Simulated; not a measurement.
**Run report: CrPdO$_{2}$, single-point calculation**

The run: single-point calculation of CrPdO$_{2}$ (8 atoms in the cell). Method and program: DFT PBE, scalar-relativistic, plane waves, PAW, spin-polarised.

The structure derives from a Materials Project entry. It belongs to a series of runs on one base structure; here: volume dafm2: 0.8 V/V0. Figures and captions count atoms from 1; the log counts them from 0 in places.

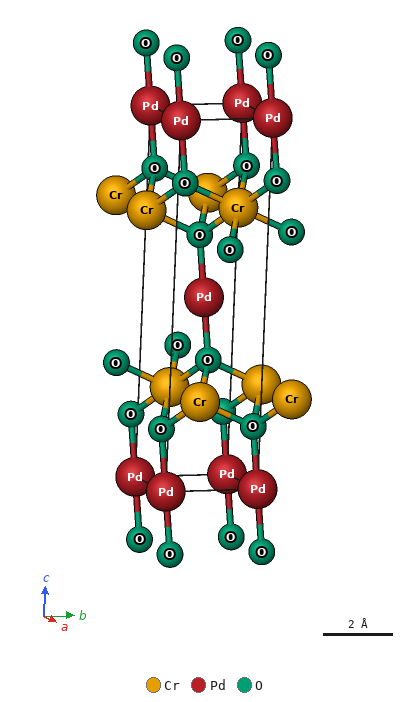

Figure 1. The structure as given in the input (ball-and-stick view of the reduced cell, seen slightly off an axis; bonded neighbours outside the cell are drawn too). An atom can appear more than once, as a periodic image.

### Key numbers

- outcome: converged
- space group (tolerance 0.01 Å): R-3m (166)
- electrons treated: 88
- free energy: −22968.0486 eV
- Fermi energy: 18.881 eV
- gap on the k-point mesh: none (metallic)
- net moment of the cell: 0.00 μB
- integrated absolute moment: 5.40 μB
- pressure: 78.70 GPa
- largest force (length of the vector): 0.762 eV/Å
- hardware: 1 thread of INTEL XEON PLATINUM @ 2.30GHz (Emerald Rapids), 24 GiB of memory available, shared host
- wall time: 76 s
- peak memory: 1.4 GiB

### Remarks

The cell is under a pressure of 79 GPa at this level, so it is not at its equilibrium volume.

### Input file
```yaml
crystal:
  lattice:
    - [1.3665360077, -0.7889699319, 11.1758275478]
    - [-1.3665360077, -0.7889699319, 11.1758275478]
    - [0.0, -3.1558797276, 11.1758275478]
  atoms:
    - { symbol: Cr, position: [0.5, 0.5, 0.75], spin: 3.0 }
    - { symbol: Pd, position: [0.0, 0.0, 0.0] }
    - { symbol: O, position: [0.88867409, 0.88867409, 0.555662955] }
    - { symbol: O, position: [0.11132591, 0.11132591, 0.944337045] }
    - { symbol: Cr, position: [0.5, 0.5, 0.25], spin: -3.0 }
    - { symbol: Pd, position: [0.0, 0.0, 0.5] }
    - { symbol: O, position: [0.88867409, 0.88867409, 0.055662955] }
    - { symbol: O, position: [0.11132591, 0.11132591, 0.444337045] }
basis:
  ecutwfc: 420
kpoints:
  mp_grid: { grid: [18, 18, 9] }
hamiltonian:
  xc: pbe
scf:
  occupations: { method: gaussian, width: 0.1 }
  lower_state_search: "off"
output:
  forces: true
  stress: true
  eigenvalues: true
  populations: true
  write_density: true
  write_potential: true
  elf: true
  volumetric_format: npy
magnetization:
  spin_polarized: true
```

Command:
```bash
dft run input.yaml --threads 1 --pin off --max-ram 2560MiB --backend cpu --events-out ev --progress --plain --runs-dir out
```

### Log
```
basis.fft_grid_basis auto: the FFT boxes are laid along the combinations [[1, -1, 0], [0, 1, 0], [0, -1, 1]] of the cell's own vectors, 2.733, 11.287 and 2.733 Å long. The dense box has 20×80×20 points. Along the cell's own vectors, as sized, it would have 80×80×80, 16.00 times as many. Of the 12 symmetry operations that the crystal satisfies within crystal.symmetry.tolerance (time reversal apart; of a slab, those that keep its plane) the dense box along the cell's own vectors carries 12, and the one as laid loses 8 of those. basis.fft_grid_basis: typed keeps the cell's own vectors: state it where this run's energies or levels are differenced outside the engine with another run's, or held beside a run that keeps those vectors. Those combinations have planes normal to reciprocal vector 3, as the cell's own vectors have. Each planar average written beside output.write_density, output.write_potential has a row for each plane of the box: 20. The volumetric files lie along those combinations, not along the cell's own vectors: a cube or XSF file states them, and fields.json those of NumPy files.
Engine: dft, x86_64-unknown-linux-gnu
Pseudopotentials: kind: paw
Pseudopotential: Cr, paw, valence charge 14, recommended cutoff 420 eV (normal), Cr.paw
Pseudopotential: Pd, paw, valence charge 18, recommended cutoff 420 eV (normal), Pd.paw
Pseudopotential: O, paw, valence charge 6, recommended cutoff 420 eV (normal), O.paw
Functional definition: PBE
  parameter kappa = 0.804
  parameter beta = 0.06672455060314922
  exchange = pbe_x(kappa = kappa, mu = beta*pi^2/3)
  correlation = pbe_c(beta = beta)
Crystal: 8 atoms, lattice volume = 72.296 Å³
Basis set: ecut = 420 eV, 1435 PW (Γ), FFT grids on a1−a2, a2, −a2+a3, exchange–correlation on 40×160×40 points (8 copies of the dense FFT grid, shifted against one another)
Bands: 57, of which v1, the nominal top of the filled ones, is band 44 counted from 1 (43 counted from 0)
Symmetry: 12 space group operations
Space group: R-3m (ITA 166), of the structure as read, at distance tolerance 4.2e-5 Å
Magnetic group: BNS 166.102 (UNI 1332), of the structure as read, at distance tolerance 4.2e-5 Å
k-points: 290 of 2916
Non-local potential: Cr, projectors of the file, l = 0: 3, l = 1: 2, l = 2: 3, l = 3: 1
Non-local potential: Pd, projectors of the file, l = 0: 2, l = 1: 2, l = 2: 2, l = 3: 1
Non-local potential: O, projectors of the file, l = 0: 2, l = 1: 2, l = 2: 1
PAW form: soft (Blöchl's): semilocal exchange-correlation on the pseudo side does not see the compensation charge
PAW one-centre angular grid: Cr, 590 points (default); XC on 64 Gauss nodes
PAW one-centre angular grid: Pd, 590 points (default); XC on 64 Gauss nodes
PAW one-centre angular grid: O, 110 points (default); XC on 64 Gauss nodes
Initial density: superposition of atomic densities (chi_scale 0.1, normalization cell, long waves kept (reshape's long-wave potential 0.19 eV rms))
Starting moments: Σ|m| = 6 μB on 2 of 8 sites
Starting magnetic order: antiferromagnet; a translation exchanges its spin sublattices: spin-degenerate at every k-point
Initial wavefunctions: pseudopotential atomic-orbital guess
Functional: x = pbe(κ = 0.804, μ = 0.2195149727645171), c = pbe(β = 0.06672455060314922)
SCF iter   1: F=—  HF=-22970.519228 eV  |F-HF|=—  |Δ(HF+E_count)|=         —  Δρ=8.99e-2 (↑8.99e-2 ↓8.99e-2)  dr2=3.82e1  dr2_m=2.83e-1  M=0.000 μB ∫|m|=4.894 μB  β_m=0.30  ethr=3.10e-3  ⟨swp⟩=5.4  Hψ=56977  notcnv=0  defer=129
preconditioner: auto → Kerker (q_TF=auto, 2.819 Å⁻¹)  [metal: Δε(μ)=0.003 eV  Ē_g=11.736 eV  σ=0.100 eV  W_gap=0.02  n_scr=34 (ndim 8)  ℏωp=32.7 eV  f_vac=0.000  D(μ)=6.08/eV (n_scr^D=72)]
spin=Collinear: Kerker preconditioning applied to the charge; magnetization (m = ρ↑ − ρ↓) channel mixes plain (no charge-response kernel on spin).
SCF iter   2: F=—  HF=-22968.161348 eV  |F-HF|=—  |Δ(HF+E_count)|=    2.36e0  Δρ=4.29e-2 (↑4.29e-2 ↓4.29e-2)  dr2=2.60e0  dr2_m=1.76e-1  M=0.000 μB ∫|m|=5.171 μB  β_m=0.30  ethr=3.10e-3  ⟨swp⟩=2.6  Hψ=32490  notcnv=0  defer=1326
SCF iter   3: F=—  HF=-22967.992611 eV  |F-HF|=—  |Δ(HF+E_count)|=   1.69e-1  Δρ=2.87e-2 (↑2.87e-2 ↓2.87e-2)  dr2=1.15e0  dr2_m=1.32e-1  M=0.000 μB ∫|m|=5.350 μB  β_m=0.30  ethr=2.95e-3  ⟨swp⟩=2.1  Hψ=22134  notcnv=0  defer=1265
Mixer restart at iter 3: flushing history
spin-set hold released at iteration 3 (the charge has settled, or the pull on large starting moments outlasts its swing): the magnetisation degrees of freedom join the quasi-Newton model from the next iteration; the mixer history was flushed
SCF iter   4: F=—  HF=-22968.002386 eV  |F-HF|=—  |Δ(HF+E_count)|=   9.77e-3  Δρ=2.06e-2 (↑2.06e-2 ↓2.06e-2)  dr2=5.29e-1  dr2_m=7.04e-2  M=0.000 μB ∫|m|=5.342 μB  β_m=0.65  ethr=1.30e-3  ⟨swp⟩=2.0  Hψ=17672  notcnv=0  defer=1265
SCF iter   5: F=—  HF=-22968.054404 eV  |F-HF|=—  |Δ(HF+E_count)|=   5.20e-2  Δρ=5.64e-3 (↑5.64e-3 ↓5.64e-3)  dr2=9.94e-2  dr2_m=8.43e-3  M=0.000 μB ∫|m|=5.433 μB  β_m=0.62  ethr=6.01e-4  ⟨swp⟩=2.0  Hψ=25761  notcnv=0  defer=1245
SCF iter   6: F=—  HF=-22968.049802 eV  |F-HF|=—  |Δ(HF+E_count)|=   4.60e-3  Δρ=2.63e-3 (↑2.63e-3 ↓2.63e-3)  dr2=1.49e-2  dr2_m=3.14e-4  M=0.000 μB ∫|m|=5.373 μB  β_m=0.59  ethr=1.13e-4  ⟨swp⟩=2.1  Hψ=20741  notcnv=0  defer=1279
SCF iter   7: F=—  HF=-22968.048471 eV  |F-HF|=—  |Δ(HF+E_count)|=   1.33e-3  Δρ=1.15e-3 (↑1.15e-3 ↓1.15e-3)  dr2=4.13e-3  dr2_m=1.73e-4  M=0.000 μB ∫|m|=5.404 μB  β_m=0.65  ethr=1.69e-5  ⟨swp⟩=2.5  Hψ=23417  notcnv=0  defer=1279
SCF iter   8: F=—  HF=-22968.048513 eV  |F-HF|=—  |Δ(HF+E_count)|=   4.26e-5  Δρ=6.68e-4 (↑6.68e-4 ↓6.68e-4)  dr2=1.81e-3  dr2_m=6.32e-5  M=0.000 μB ∫|m|=5.403 μB  β_m=0.71  ethr=4.70e-6  ⟨swp⟩=1.0  Hψ=15250  notcnv=0  defer=1279
SCF iter   9: F=—  HF=-22968.048432 eV  |F-HF|=—  |Δ(HF+E_count)|=   8.10e-5  Δρ=1.15e-4 (↑1.15e-4 ↓1.15e-4)  dr2=3.46e-5  dr2_m=9.19e-7  M=0.000 μB ∫|m|=5.396 μB  β_m=0.85  ethr=2.06e-6  ⟨swp⟩=1.7  Hψ=16232  notcnv=0  defer=1279
SCF iter  10: F=—  HF=-22968.048592 eV  |F-HF|=—  |Δ(HF+E_count)|=   1.60e-4  Δρ=5.30e-5 (↑5.30e-5 ↓5.30e-5)  dr2=5.40e-6  dr2_m=3.06e-7  M=0.000 μB ∫|m|=5.395 μB  β_m=0.81  ethr=3.94e-8  ⟨swp⟩=2.0  Hψ=27010  notcnv=0  defer=1279
SCF iter  11: F=—  HF=-22968.048592 eV  |F-HF|=—  |Δ(HF+E_count)|=   9.99e-8  Δρ=1.11e-5 (↑1.11e-5 ↓1.11e-5)  dr2=1.75e-7  dr2_m=2.00e-8  M=0.000 μB ∫|m|=5.396 μB  β_m=0.90  ethr=6.14e-9  ⟨swp⟩=2.0  Hψ=25128  notcnv=0  defer=1279
SCF iter  12: F=—  HF=-22968.048592 eV  |F-HF|=—  |Δ(HF+E_count)|=   1.26e-7  Δρ=8.55e-6 (↑8.55e-6 ↓8.55e-6)  dr2=1.98e-7  dr2_m=9.30e-9  M=0.000 μB ∫|m|=5.396 μB  β_m=0.95  ethr=1.14e-10  ⟨swp⟩=14.8  Hψ=99717  notcnv=0
SCF iter  13: F=-22968.048592 eV  HF=-22968.048592 eV  |F-HF|=3.06e-10  |Δ(HF+E_count)|=   5.64e-9  Δρ=5.16e-7 (↑5.16e-7 ↓5.16e-7)  dr2=3.76e-10  dr2_m=2.13e-11  M=0.000 μB ∫|m|=5.396 μB  ethr=1.14e-10  ⟨swp⟩=6.3  Hψ=86157  notcnv=0
SCF 1 converged in 13 iterations: F = -22968.048592 eV  dr2 = 3.76e-10
  greatest PAW one-centre occupation: 1.000 electrons in one spin orbital (limit 2), on the Cr atom at site 4 (counted from 0), in its partial waves of l = 0
```

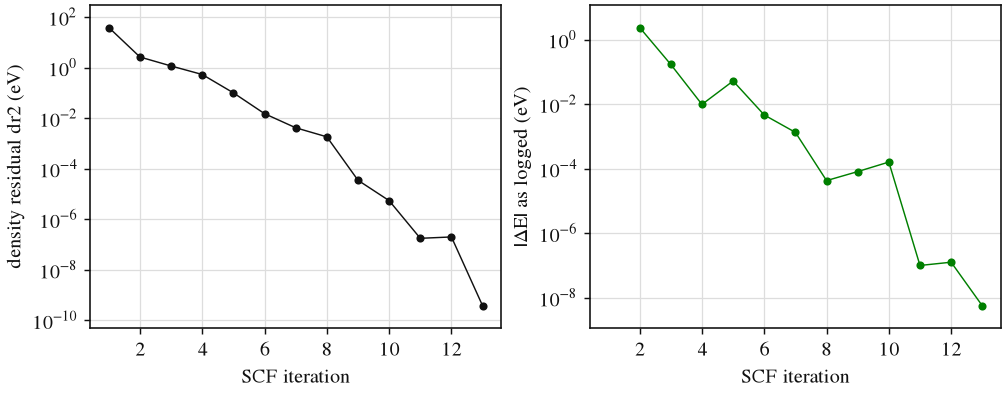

Figure 2. Convergence of the self-consistent field: density residual dr2 and size of the energy change against the SCF iteration. The residual falls almost steadily, with no more than small rises.

```
SCF converged after 13 iterations
Magnetization: 0.0000 μB (44.0000 up, 44.0000 down)
Absolute magnetization: 5.4035 μB (∫|ρ↑−ρ↓|, with the PAW one-centre terms)
Spin contamination: 2.7885 ħ² per cell (⟨S²⟩ above its minimum at these occupations)
Per-site moments (μB) at R_I (Å): [(2.024737471784981, 0.7550615195126884), (-3.436687249524238e-16, 0.7698234875276775), (-0.03904724967144336, 0.7550615195126891), (-0.039047249671443136, 0.7550615195126891), (-2.0247374717849818, 0.7550615195126891), (3.37507736767101e-16, 0.7698234875276775), (0.039047249671443296, 0.7550615195126884), (0.03904724967144329, 0.7550615195126891)]
Free energy (F): -22968.048592 eV
Harris-Foulkes:  -22968.048592 eV  (|F-HF|=3.06e-10)
Internal energy: -22968.036531 eV  (E = F + TS)
E sigma→0 (E₀):  -22968.042562 eV
Entropy (-TS):   -0.012061 eV (-1.508 meV/atom)
Fermi energy:    18.880633 eV
--- Per-component energies (eV) ---
  E_band       = -489.671145
  E_kinetic    = 2455.285231
  E_local      = -7304.665953  (includes V_loc(G=0)·N_el)
  E_nonlocal   = 798.825618
  E_hartree    = 3010.635403
  E_xc         = -920.215817
  E_vxc        = -1168.116114  (∫ρ·V_xc dr)
  E_paw        = -10533.419442  (= ΣΔE_a)
  E_vpaw       = -1292.281892  (= ΣTr[D̂ρ^β])
  E_aug_tail   = 0.010994  (compensation charges beyond the density's cutoff)
  E_ewald      = -10474.492566
  E_smearing   = -0.012061  (= −TS)
  E_closure    = 0.000000  (closes the sum)
  Σ components = -22968.048592   (vs F -22968.048592, Δ=0.00e0)
--- Forces (eV/Å), atoms counted from 1 ---
  atom   1  Cr    -0.00000000     0.00000000     0.00000000
  atom   2  Pd     0.00000000    -0.00000000    -0.00000000
  atom   3  O     -0.00000000     0.00000000     0.76238868
  atom   4  O      0.00000000    -0.00000000    -0.76238868
  atom   5  Cr     0.00000000     0.00000000    -0.00000000
  atom   6  Pd     0.00000000     0.00000000     0.00000000
  atom   7  O      0.00000000     0.00000000     0.76238868
  atom   8  O      0.00000000     0.00000000    -0.76238868
  max |Σ_I F_I| component: 2.22e-16 eV/Å
--- Stress (GPa, compression-positive) ---
       69.004083      -0.000000      -0.000000
       -0.000000      69.004083       0.000000
       -0.000000       0.000000      98.087220
  P = ⅓ Tr σ = 78.6985 GPa (786.985 kbar)
--- Band table (eV; the first three rows and the last of 580) ---
  k-point 0 ↑: bands = ["-66.0794", "-66.0794", "-54.3549", "-51.7105", "-32.3114", "-32.3108", "-31.4435", "-31.4435", "-31.4435", "-31.4435", "-25.7873", "-25.6056", "-25.6056", "-23.2033", "-23.0234", "-23.0234", "-3.7208", "-3.3681", "-1.7758", "-1.2591", "8.3923", "10.0049", "11.0122", "11.0122", "11.5733", "11.5733", "11.6061", "12.6684", "12.7527", "13.7579", "14.2198", "14.2198", "15.0601", "15.0601", "15.6721", "15.6721", "15.6851", "15.6851", "16.8517", "16.8517", "17.4084", "17.4084", "17.9569", "17.9569", "18.4627", "20.0050", "20.0050", "20.9902", "22.6259", "22.6259", "23.3253", "23.8352", "23.8352", "24.0494", "24.5002", "25.1484", "28.4721"]
  k-point 1 ↑: bands = ["-66.0748", "-66.0748", "-54.3468", "-51.7016", "-32.3062", "-32.3056", "-31.4835", "-31.4835", "-31.4532", "-31.4532", "-25.7751", "-25.6677", "-25.6183", "-23.1882", "-23.0949", "-23.0376", "-3.5270", "-3.1708", "-1.8053", "-1.3081", "8.5840", "10.1963", "10.4184", "10.9136", "11.1351", "11.6758", "12.2829", "12.8799", "13.3374", "13.5605", "13.9705", "14.1484", "14.4539", "14.7206", "15.5234", "15.5445", "15.9468", "15.9582", "16.5977", "16.8585", "17.3217", "17.4522", "17.8567", "18.0907", "18.5226", "20.0520", "20.3282", "21.0348", "22.2169", "22.5539", "23.2549", "23.5161", "23.7516", "24.3059", "25.2239", "25.9679", "29.2387"]
  k-point 2 ↑: bands = ["-66.0631", "-66.0631", "-54.3264", "-51.6791", "-32.2929", "-32.2926", "-31.5842", "-31.5842", "-31.4779", "-31.4779", "-25.8238", "-25.7430", "-25.6506", "-23.2742", "-23.1482", "-23.0733", "-3.0285", "-2.6594", "-1.8802", "-1.4216", "9.0442", "9.8154", "10.3838", "10.7225", "11.4158", "11.9130", "11.9732", "12.4810", "12.6285", "13.4860", "14.0263", "14.1567", "14.2852", "14.3599", "15.6069", "15.7641", "16.2565", "16.6586", "16.6771", "16.7794", "16.8374", "17.3503", "17.8160", "18.4509", "18.6652", "20.0201", "20.9314", "21.0858", "21.7666", "22.4602", "22.6699", "23.6190", "23.7893", "24.5195", "26.9494", "27.3938", "30.8489"]
  k-point 289 ↓: bands = ["-66.0782", "-66.0782", "-54.3528", "-51.7082", "-32.3098", "-32.3098", "-31.4538", "-31.4538", "-31.4460", "-31.4460", "-25.7842", "-25.6216", "-25.6088", "-23.1994", "-23.0419", "-23.0271", "-3.5984", "-3.4244", "-1.5818", "-1.4436", "8.8614", "9.2412", "10.8902", "11.0550", "11.3708", "11.5779", "12.6361", "12.6873", "13.1083", "13.1688", "14.3386", "14.4587", "14.4870", "14.5642", "15.6323", "15.6373", "15.7451", "15.7504", "17.1089", "17.1454", "17.3654", "17.4731", "17.7268", "17.7434", "18.5967", "20.0267", "20.0953", "21.0556", "22.5506", "22.6429", "23.2593", "23.4570", "23.7090", "23.7899", "25.4264", "25.4666", "28.8645"]
--- Löwdin populations: 8 sites ---
  site symbol       q [e]    m [muB]
     0     Cr     13.0340     2.4892
     1     Pd     17.0899     0.0000
     2      O      6.7253    -0.0621
     3      O      6.7253    -0.0621
     4     Cr     13.0340    -2.4892
     5     Pd     17.0899     0.0000
     6      O      6.7253     0.0621
     7      O      6.7253     0.0621
  spilling = 0.009671 (of n_electrons = 88.000000)
```

### File populations.tsv
```
# site	symbol	l	j	q_up	q_dn
# orbitals = lowdin
# n_electrons = 88.000000
# spilling = 0.009671
0	Cr	0_3S	-	0.993641	0.993600
0	Cr	0_4S	-	0.234153	0.216664
0	Cr	1_3P	-	2.994416	2.994504
0	Cr	2_3D	-	3.539385	1.067638
1	Pd	0_4S	-	0.996423	0.996423
1	Pd	1_4P	-	2.997560	2.997560
1	Pd	2_4D	-	4.550990	4.550990
2	O	0_2S	-	0.854300	0.855581
2	O	1_2P	-	2.477264	2.538126
3	O	0_2S	-	0.854300	0.855581
3	O	1_2P	-	2.477264	2.538126
4	Cr	0_3S	-	0.993600	0.993641
4	Cr	0_4S	-	0.216664	0.234153
4	Cr	1_3P	-	2.994504	2.994416
4	Cr	2_3D	-	1.067638	3.539385
5	Pd	0_4S	-	0.996423	0.996423
5	Pd	1_4P	-	2.997560	2.997560
5	Pd	2_4D	-	4.550990	4.550990
6	O	0_2S	-	0.855581	0.854300
6	O	1_2P	-	2.538126	2.477264
7	O	0_2S	-	0.855581	0.854300
7	O	1_2P	-	2.538126	2.477264
```

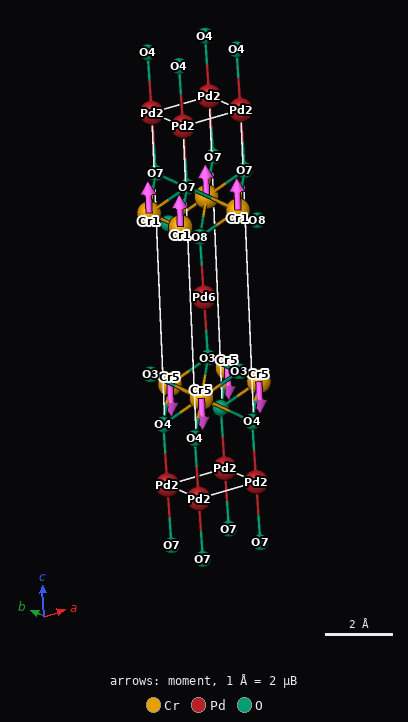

Figure 3. Magnetic moments of the sites as pink arrows (ball-and-stick view of the reduced cell, seen slightly off an axis; bonded neighbours outside the cell are drawn too; atoms are numbered from 1 in the order of the input); small moments hardly show. The run is collinear, so the axis drawn is arbitrary. Site moments: Cr5 (−2.02 μB); Cr1 (2.02 μB). They are counted near the atoms and needn't add up to the moment of the cell.

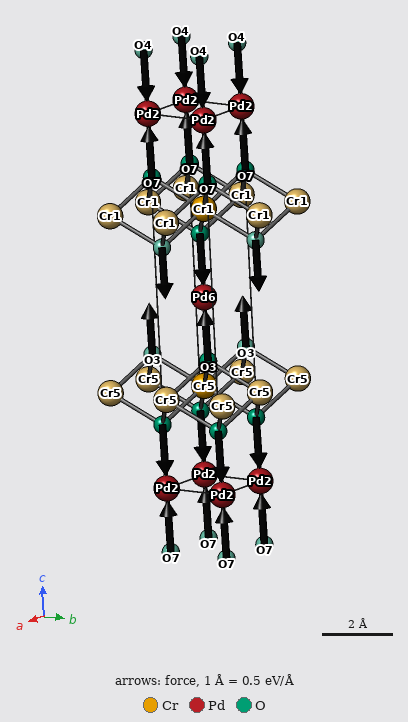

Figure 4. Forces on the atoms as black arrows (ball-and-stick view of the reduced cell, seen slightly off an axis; neighbours outside the cell are drawn fainter; atoms are numbered from 1 in the order of the input). The largest act on all 4 O atoms (0.76 eV/Å). The geometry is not a stationary point of this energy.

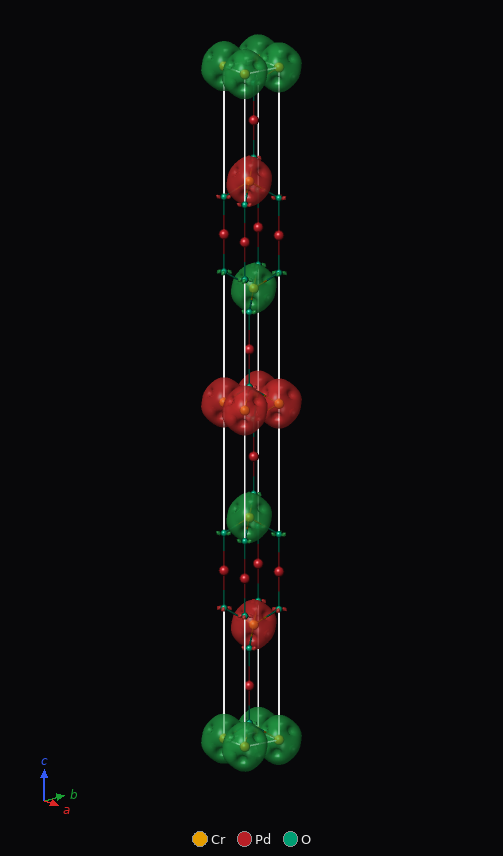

Figure 5. Isosurfaces of the spin density (up minus down) at +0.06 (green) and −0.06 e/Å³ (red), seen slightly off an axis. Sticks mark near contacts. The outline is the cell set on symmetry axes of the magnetic structure. The cell of the calculation (8 atoms) carries 0.0 μB net. Core electrons are frozen (PAW), so the fields are smoothed inside the atomic spheres.

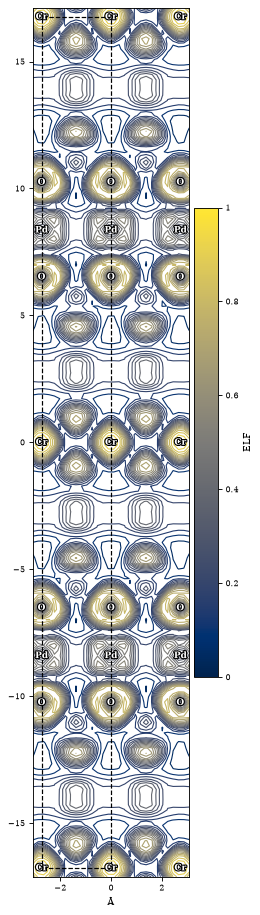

Figure 6. ELF on the (010) plane of the conventional cell of the magnetic structure. Pd–O (1.87 Å): the ELF is about 0.20 at the midpoint; a polar contact without a shared pair, in a metal. The strong features right at Cr and Pd lie inside the PAW spheres (semicore, d or f shells) and say nothing about bonding.
